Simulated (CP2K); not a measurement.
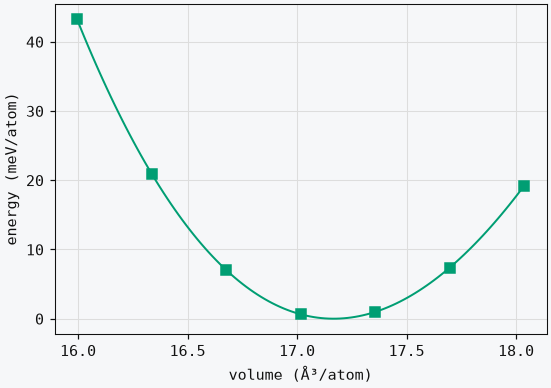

The figure shows the energy against volume.

Calculation (CP2K 2026.2): DFT in Gaussian orbitals with a plane-wave density, no spin polarisation; energies at scaled volumes of the given cell, shape and fractions fixed, counted from the fit's minimum, third-order Birch-Murnaghan fit. Level: PBE.

> For which of these solids was it computed?
A. Nb, Fm-3m (No. 225)
B. HfS, P-6m2 (No. 187)
C. Ge₂Mo, I4/mmm (No. 139)

B, HfS: energy from 0.64 meV/atom to 43.25 meV/atom, V0 17.17 Å³/atom, B0 153 GPa. The others give: Ge₂Mo, energy from 0.09 meV/atom to 81.26 meV/atom, V0 15.59 Å³/atom, B0 160 GPa; Nb, energy from 0.30 meV/atom to 37.89 meV/atom, V0 18.82 Å³/atom, B0 164 GPa.

For Ge₂Mo, limits of the calculation: the atomic fractions, and in a volume scan the shape, are frozen while scaling, which makes layered, chain and framework solids too stiff.

For HfS, limits of the calculation: the atomic fractions, and in a volume scan the shape, are frozen while scaling, which makes layered, chain and framework solids too stiff.

Timing: 3 timed runs behind this (PBE equation of state) took 5.5 to 13 min of wall time each, on one thread of Arm Neoverse V1. The hosts were shared with other jobs, which can slow a run.
